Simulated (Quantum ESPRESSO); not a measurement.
**NiSi: single-point calculation**

The run: single-point calculation of NiSi (4 atoms in the cell). Method and program: Kohn-Sham DFT of a periodic cell, PBEsol, GBRV 1.5 PBEsol, spin-polarised (Quantum ESPRESSO 7.5).

The structure derives from a Materials Project entry. The volume is scaled by 0.98.

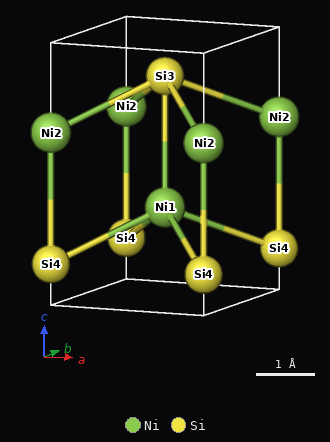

**Figure 1.** The structure (ball-and-stick view of the cell of the calculation, seen slightly off an axis; atoms are numbered from 1 in the order of the input). An atom can appear more than once, as a periodic image. Near neighbours in the periodic cell (some may lie outside the picture): Ni has 6 Si at 2.32 to 2.35 Å; Si has 6 Ni at 2.32 to 2.35 Å.

Results in brief:

```json
{"quantity": "outcome", "value": "converged"}
{"quantity": "space group (tolerance 0.01 Å)", "value": "Pmmn (59)"}
{"quantity": "electrons treated", "value": "44"}
{"quantity": "free energy", "value": "−9598.1697 eV"}
{"quantity": "Fermi energy", "value": "16.481 eV"}
{"quantity": "gap on the k-point mesh", "value": "none (metallic)"}
{"quantity": "net moment of the cell", "value": "0.00 μB"}
{"quantity": "integrated absolute moment", "value": "0.00 μB"}
{"quantity": "pressure", "value": "4.43 GPa"}
{"quantity": "hardware", "value": "2 threads of AMD EPYC (Zen 3), 192 GiB of memory available, shared host"}
{"quantity": "wall time", "value": "67 s (CPU time 2.2 min)"}
{"quantity": "peak memory", "value": "0.34 GiB"}
```

Input:
```
&CONTROL
  calculation = 'scf'
  prefix = 'pwscf'
  outdir = './tmp'
  pseudo_dir = './pseudo'
  tstress = .true.
  disk_io = 'nowf'
/
&SYSTEM
  ibrav = 0
  nat = 4
  ntyp = 2
  ecutwfc = 45
  ecutrho = 360
  nbnd = 34
  occupations = 'smearing'
  smearing = 'fd'
  degauss = 0.00367493
  nspin = 2
  starting_magnetization(1) = 0.0556
  starting_magnetization(2) = 0
/
&ELECTRONS
  conv_thr = 8d-10
  electron_maxstep = 120
  mixing_beta = 0.3
/
ATOMIC_SPECIES
Ni    58.6934 ni_pbesol_v1.4.uspp.F.UPF
Si    28.0850 si_pbesol_v1.uspp.F.UPF
CELL_PARAMETERS angstrom
   2.9230199262    0.0000000000    0.0000000000
   0.0000000000    3.2583092690    0.0000000000
   0.0000000000    0.0000000000    4.6460535540
ATOMIC_POSITIONS crystal
Ni     0.5000000000    0.5000000000    0.3424955900
Ni     0.0000000000    0.0000000000    0.6575044100
Si     0.5000000000    0.5000000000    0.8431431600
Si     0.0000000000    0.0000000000    0.1568568400
K_POINTS automatic
8 7 5 0 0 0
```

Run as:
```bash
OMP_NUM_THREADS=1 mpirun -n 2 pw.x -nk 2 -in pw.in > pw.out
```

Log:
```
This program is part of the open-source Quantum ESPRESSO suite
     for quantum simulation of materials; please cite
         "P. Giannozzi et al., J. Phys.:Condens. Matter 21 395502 (2009);
         "P. Giannozzi et al., J. Phys.:Condens. Matter 29 465901 (2017);
         "P. Giannozzi et al., J. Chem. Phys. 152 154105 (2020);
          URL
     in publications or presentations arising from this work. More details at

     Message from routine setup:
     using ibrav=0 with symmetry is DISCOURAGED, use correct ibrav instead

     K-points division:     npool     =       2
     Subspace diagonalization in iterative solution of the eigenvalue problem:
     a serial algorithm will be used

     G-vector sticks info
     --------------------
     sticks:   dense  smooth     PW     G-vecs:    dense   smooth      PW
     Sum         973     481    151                34489    12153    2119

     Using Slab Decomposition

     bravais-lattice index     =            0
     lattice parameter (alat)  =       5.5237  a.u.
     unit-cell volume          =     298.6104 (a.u.)^3
     number of atoms/cell      =            4
     number of atomic types    =            2
     number of electrons       =        44.00
     number of Kohn-Sham states=           34
     kinetic-energy cutoff     =      45.0000  Ry
     charge density cutoff     =     360.0000  Ry
     scf convergence threshold =      8.0E-10
     mixing beta               =       0.3000
     number of iterations used =            8  plain     mixing
     Exchange-correlation= SLA  PW   PSX  PSC
                           (   1   4  10   8   0   0   0)

     celldm(1)=   5.523707  celldm(2)=   0.000000  celldm(3)=   0.000000
     celldm(4)=   0.000000  celldm(5)=   0.000000  celldm(6)=   0.000000

     crystal axes: (cart. coord. in units of alat)
               a(1) = (   1.000000   0.000000   0.000000 )
               a(2) = (   0.000000   1.114706   0.000000 )
               a(3) = (   0.000000   0.000000   1.589470 )

     reciprocal axes: (cart. coord. in units 2 pi/alat)
               b(1) = (  1.000000  0.000000  0.000000 )
               b(2) = (  0.000000  0.897097  0.000000 )
               b(3) = (  0.000000  0.000000  0.629140 )

     PseudoPot. # 1 for Ni read from file:
     ni_pbesol_v1.4.uspp.F.UPF
     Pseudo is Ultrasoft + core correction, Zval = 18.0
     Generated by new atomic code, or converted to UPF format
     Using radial grid of  865 points,  6 beta functions with:
                l(1) =   0
                l(2) =   0
                l(3) =   1
                l(4) =   1
                l(5) =   2
                l(6) =   2
     Q(r) pseudized with 10 coefficients,  rinner =    0.980   0.980   0.980
                                                       0.980   0.980

     PseudoPot. # 2 for Si read from file:
     si_pbesol_v1.uspp.F.UPF
     Pseudo is Ultrasoft + core correction, Zval =  4.0
     Generated by new atomic code, or converted to UPF format
     Using radial grid of  899 points,  6 beta functions with:
                l(1) =   0
                l(2) =   0
                l(3) =   1
                l(4) =   1
                l(5) =   2
                l(6) =   2
     Q(r) pseudized with  8 coefficients,  rinner =    0.900   0.900   0.900
                                                       0.900   0.900

     atomic species   valence    mass     pseudopotential
     Ni               18.00    58.69340     Ni( 1.00)
     Si                4.00    28.08500     Si( 1.00)

     Starting magnetic structure
     atomic species   magnetization
     Ni              0.056
     Si              0.000

      8 Sym. Ops., with inversion, found ( 4 have fractional translation)

   Cartesian axes

     site n.     atom                  positions (alat units)
         1        Ni     tau(   1) = (   0.5000000   0.5573532   0.5443866  )
         2        Ni     tau(   2) = (   0.0000000   0.0000000   1.0450838  )
         3        Si     tau(   3) = (   0.5000000   0.5573532   1.3401511  )
         4        Si     tau(   4) = (   0.0000000   0.0000000   0.2493193  )

     number of k points=    60  Fermi-Dirac smearing, width (Ry)=  0.0037
                       cart. coord. in units 2pi/alat
        k(    1) = (   0.0000000   0.0000000   0.0000000), wk =   0.0035714
        k(    2) = (   0.0000000   0.0000000   0.1258281), wk =   0.0071429
        k(    3) = (   0.0000000   0.0000000   0.2516562), wk =   0.0071429
        k(    4) = (   0.0000000   0.1281567   0.0000000), wk =   0.0071429
        k(    5) = (   0.0000000   0.1281567   0.1258281), wk =   0.0142857
        k(    6) = (   0.0000000   0.1281567   0.2516562), wk =   0.0142857
        k(    7) = (   0.0000000   0.2563135   0.0000000), wk =   0.0071429
        k(    8) = (   0.0000000   0.2563135   0.1258281), wk =   0.0142857
        k(    9) = (   0.0000000   0.2563135   0.2516562), wk =   0.0142857
        k(   10) = (   0.0000000   0.3844702   0.0000000), wk =   0.0071429
        k(   11) = (   0.0000000   0.3844702   0.1258281), wk =   0.0142857
        k(   12) = (   0.0000000   0.3844702   0.2516562), wk =   0.0142857
        k(   13) = (   0.1250000   0.0000000   0.0000000), wk =   0.0071429
        k(   14) = (   0.1250000   0.0000000   0.1258281), wk =   0.0142857
        k(   15) = (   0.1250000   0.0000000   0.2516562), wk =   0.0142857
        k(   16) = (   0.1250000   0.1281567   0.0000000), wk =   0.0142857
        k(   17) = (   0.1250000   0.1281567   0.1258281), wk =   0.0285714
        k(   18) = (   0.1250000   0.1281567   0.2516562), wk =   0.0285714
        k(   19) = (   0.1250000   0.2563135   0.0000000), wk =   0.0142857
        k(   20) = (   0.1250000   0.2563135   0.1258281), wk =   0.0285714
        k(   21) = (   0.1250000   0.2563135   0.2516562), wk =   0.0285714
        k(   22) = (   0.1250000   0.3844702   0.0000000), wk =   0.0142857
        k(   23) = (   0.1250000   0.3844702   0.1258281), wk =   0.0285714
        k(   24) = (   0.1250000   0.3844702   0.2516562), wk =   0.0285714
        k(   25) = (   0.2500000   0.0000000   0.0000000), wk =   0.0071429
        k(   26) = (   0.2500000   0.0000000   0.1258281), wk =   0.0142857
        k(   27) = (   0.2500000   0.0000000   0.2516562), wk =   0.0142857
        k(   28) = (   0.2500000   0.1281567   0.0000000), wk =   0.0142857
        k(   29) = (   0.2500000   0.1281567   0.1258281), wk =   0.0285714
        k(   30) = (   0.2500000   0.1281567   0.2516562), wk =   0.0285714
        k(   31) = (   0.2500000   0.2563135   0.0000000), wk =   0.0142857
        k(   32) = (   0.2500000   0.2563135   0.1258281), wk =   0.0285714
        k(   33) = (   0.2500000   0.2563135   0.2516562), wk =   0.0285714
        k(   34) = (   0.2500000   0.3844702   0.0000000), wk =   0.0142857
        k(   35) = (   0.2500000   0.3844702   0.1258281), wk =   0.0285714
        k(   36) = (   0.2500000   0.3844702   0.2516562), wk =   0.0285714
        k(   37) = (   0.3750000   0.0000000   0.0000000), wk =   0.0071429
        k(   38) = (   0.3750000   0.0000000   0.1258281), wk =   0.0142857
        k(   39) = (   0.3750000   0.0000000   0.2516562), wk =   0.0142857
        k(   40) = (   0.3750000   0.1281567   0.0000000), wk =   0.0142857
        k(   41) = (   0.3750000   0.1281567   0.1258281), wk =   0.0285714
        k(   42) = (   0.3750000   0.1281567   0.2516562), wk =   0.0285714
        k(   43) = (   0.3750000   0.2563135   0.0000000), wk =   0.0142857
        k(   44) = (   0.3750000   0.2563135   0.1258281), wk =   0.0285714
        k(   45) = (   0.3750000   0.2563135   0.2516562), wk =   0.0285714
        k(   46) = (   0.3750000   0.3844702   0.0000000), wk =   0.0142857
        k(   47) = (   0.3750000   0.3844702   0.1258281), wk =   0.0285714
        k(   48) = (   0.3750000   0.3844702   0.2516562), wk =   0.0285714
        k(   49) = (  -0.5000000   0.0000000   0.0000000), wk =   0.0035714
        k(   50) = (  -0.5000000   0.0000000   0.1258281), wk =   0.0071429
        k(   51) = (  -0.5000000   0.0000000   0.2516562), wk =   0.0071429
        k(   52) = (  -0.5000000   0.1281567   0.0000000), wk =   0.0071429
        k(   53) = (  -0.5000000   0.1281567   0.1258281), wk =   0.0142857
        k(   54) = (  -0.5000000   0.1281567   0.2516562), wk =   0.0142857
        k(   55) = (  -0.5000000   0.2563135   0.0000000), wk =   0.0071429
        k(   56) = (  -0.5000000   0.2563135   0.1258281), wk =   0.0142857
        k(   57) = (  -0.5000000   0.2563135   0.2516562), wk =   0.0142857
        k(   58) = (  -0.5000000   0.3844702   0.0000000), wk =   0.0071429
        k(   59) = (  -0.5000000   0.3844702   0.1258281), wk =   0.0142857
        k(   60) = (  -0.5000000   0.3844702   0.2516562), wk =   0.0142857

     Dense  grid:    34489 G-vectors     FFT dimensions: (  36,  40,  54)

     Smooth grid:    12153 G-vectors     FFT dimensions: (  24,  30,  40)

     Check: negative core charge=   -0.000004
     Generating pointlists ...
     new r_m :   0.3274 (alat units)  1.8085 (a.u.) for type    1
     new r_m :   0.3274 (alat units)  1.8085 (a.u.) for type    2

     Initial potential from superposition of free atoms

     starting charge      39.9987, renormalised to      44.0000
     Starting wfcs are   34 randomized atomic wfcs

     Self-consistent Calculation

     iteration #  1     ecut=    45.00 Ry     beta= 0.30
     Davidson diagonalization with overlap
     ethr =  1.00E-02,  avg # of iterations =  5.8

     total energy              =    -672.19606775 Ry
     estimated scf accuracy    <     107.66843967 Ry

     total magnetization       =     0.20 Bohr mag/cell
     absolute magnetization    =     0.24 Bohr mag/cell

     iteration #  2     ecut=    45.00 Ry     beta= 0.30
     Davidson diagonalization with overlap
     ethr =  1.00E-02,  avg # of iterations =  3.0

     total energy              =    -704.13671436 Ry
     estimated scf accuracy    <      37.73386540 Ry

     total magnetization       =     0.05 Bohr mag/cell
     absolute magnetization    =     0.08 Bohr mag/cell

     iteration #  3     ecut=    45.00 Ry     beta= 0.30
     Davidson diagonalization with overlap
     ethr =  1.00E-02,  avg # of iterations =  2.0

     total energy              =    -704.55455419 Ry
     estimated scf accuracy    <       5.97865433 Ry

     total magnetization       =     0.10 Bohr mag/cell
     absolute magnetization    =     0.16 Bohr mag/cell

     iteration #  4     ecut=    45.00 Ry     beta= 0.30
     Davidson diagonalization with overlap
     ethr =  1.00E-02,  avg # of iterations =  2.0

     total energy              =    -705.08760777 Ry
     estimated scf accuracy    <       0.65377851 Ry

     total magnetization       =     0.20 Bohr mag/cell
     absolute magnetization    =     0.37 Bohr mag/cell

     iteration #  5     ecut=    45.00 Ry     beta= 0.30
     Davidson diagonalization with overlap
     ethr =  1.49E-03,  avg # of iterations =  2.5

     total energy              =    -705.22155403 Ry
     estimated scf accuracy    <       4.62906709 Ry

     total magnetization       =     0.02 Bohr mag/cell
     absolute magnetization    =     0.08 Bohr mag/cell

     iteration #  6     ecut=    45.00 Ry     beta= 0.30
     Davidson diagonalization with overlap
     ethr =  1.49E-03,  avg # of iterations =  2.0

     total energy              =    -705.40429817 Ry
     estimated scf accuracy    <       0.49624706 Ry

     total magnetization       =     0.04 Bohr mag/cell
     absolute magnetization    =     0.17 Bohr mag/cell

     iteration #  7     ecut=    45.00 Ry     beta= 0.30
     Davidson diagonalization with overlap
     ethr =  1.13E-03,  avg # of iterations =  1.2

     total energy              =    -705.45340097 Ry
     estimated scf accuracy    <       0.01106784 Ry

     total magnetization       =     0.04 Bohr mag/cell
     absolute magnetization    =     0.11 Bohr mag/cell

     iteration #  8     ecut=    45.00 Ry     beta= 0.30
     Davidson diagonalization with overlap
     ethr =  2.52E-05,  avg # of iterations =  4.0

     total energy              =    -705.45008555 Ry
     estimated scf accuracy    <       0.01893493 Ry

     total magnetization       =     0.03 Bohr mag/cell
     absolute magnetization    =     0.09 Bohr mag/cell

     iteration #  9     ecut=    45.00 Ry     beta= 0.30
     Davidson diagonalization with overlap
     ethr =  2.52E-05,  avg # of iterations =  2.0

     total energy              =    -705.45246196 Ry
     estimated scf accuracy    <       0.00110495 Ry

     total magnetization       =     0.01 Bohr mag/cell
     absolute magnetization    =     0.03 Bohr mag/cell

     iteration # 10     ecut=    45.00 Ry     beta= 0.30
     Davidson diagonalization with overlap
     ethr =  2.51E-06,  avg # of iterations =  1.7

     total energy              =    -705.45242402 Ry
     estimated scf accuracy    <       0.00039369 Ry

     total magnetization       =     0.00 Bohr mag/cell
     absolute magnetization    =     0.02 Bohr mag/cell

     iteration # 11     ecut=    45.00 Ry     beta= 0.30
     Davidson diagonalization with overlap
     ethr =  8.95E-07,  avg # of iterations =  1.9

     total energy              =    -705.45246150 Ry
     estimated scf accuracy    <       0.00005594 Ry

     total magnetization       =     0.00 Bohr mag/cell
     absolute magnetization    =     0.00 Bohr mag/cell

     iteration # 12     ecut=    45.00 Ry     beta= 0.30
     Davidson diagonalization with overlap
     ethr =  1.27E-07,  avg # of iterations =  1.6

     total energy              =    -705.45246155 Ry
     estimated scf accuracy    <       0.00001728 Ry

     total magnetization       =     0.00 Bohr mag/cell
     absolute magnetization    =     0.00 Bohr mag/cell

     iteration # 13     ecut=    45.00 Ry     beta= 0.30
     Davidson diagonalization with overlap
     ethr =  3.93E-08,  avg # of iterations =  1.3

     total energy              =    -705.45246357 Ry
     estimated scf accuracy    <       0.00000015 Ry

     total magnetization       =     0.00 Bohr mag/cell
     absolute magnetization    =     0.00 Bohr mag/cell

     iteration # 14     ecut=    45.00 Ry     beta= 0.30
     Davidson diagonalization with overlap
     ethr =  3.42E-10,  avg # of iterations =  4.8

     total energy              =    -705.45246380 Ry
     estimated scf accuracy    <       0.00000004 Ry

     total magnetization       =    -0.00 Bohr mag/cell
     absolute magnetization    =     0.00 Bohr mag/cell

     iteration # 15     ecut=    45.00 Ry     beta= 0.30
     Davidson diagonalization with overlap
     ethr =  9.68E-11,  avg # of iterations =  1.1

     total energy              =    -705.45246381 Ry
     estimated scf accuracy    <          2.6E-09 Ry

     total magnetization       =     0.00 Bohr mag/cell
     absolute magnetization    =     0.00 Bohr mag/cell

     iteration # 16     ecut=    45.00 Ry     beta= 0.30
     Davidson diagonalization with overlap
     ethr =  5.99E-12,  avg # of iterations =  2.6

     Magnetic moment per site  (integrated on atomic sphere of radius R)
     atom   1 (R=0.327)  charge= 16.4703  magn=  0.0000
     atom   2 (R=0.327)  charge= 16.4703  magn=  0.0000
     atom   3 (R=0.327)  charge=  1.7975  magn= -0.0000
     atom   4 (R=0.327)  charge=  1.7975  magn= -0.0000

     End of self-consistent calculation

     Number of k-points >= 100: set verbosity='high' to print the bands.

     the Fermi energy is    16.4811 ev

!    total energy              =    -705.45246381 Ry
     estimated scf accuracy    <          6.2E-11 Ry
     smearing contrib. (-TS)   =      -0.00058442 Ry
     internal energy E=F+TS    =    -705.45187939 Ry

     The total energy is F=E-TS. E is the sum of the following terms:
     one-electron contribution =    -515.37851855 Ry
     hartree contribution      =     284.14742308 Ry
     xc contribution           =     -79.45196735 Ry
     ewald contribution        =    -394.76881657 Ry

     total magnetization       =     0.00 Bohr mag/cell
     absolute magnetization    =     0.00 Bohr mag/cell

     convergence has been achieved in  16 iterations

     Computing stress (Cartesian axis) and pressure

          total   stress  (Ry/bohr**3)                   (kbar)     P=       44.27
   0.00022671   0.00000000   0.00000000           33.35        0.00        0.00
   0.00000000   0.00031983   0.00000000            0.00       47.05        0.00
   0.00000000   0.00000000   0.00035639            0.00        0.00       52.43

=------------------------------------------------------------------------------=
   JOB DONE.
=------------------------------------------------------------------------------=
```

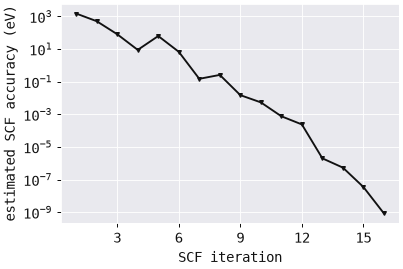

**Figure 2.** Convergence of the self-consistent field: estimated SCF accuracy against the iteration. The field takes 16 iterations in all.
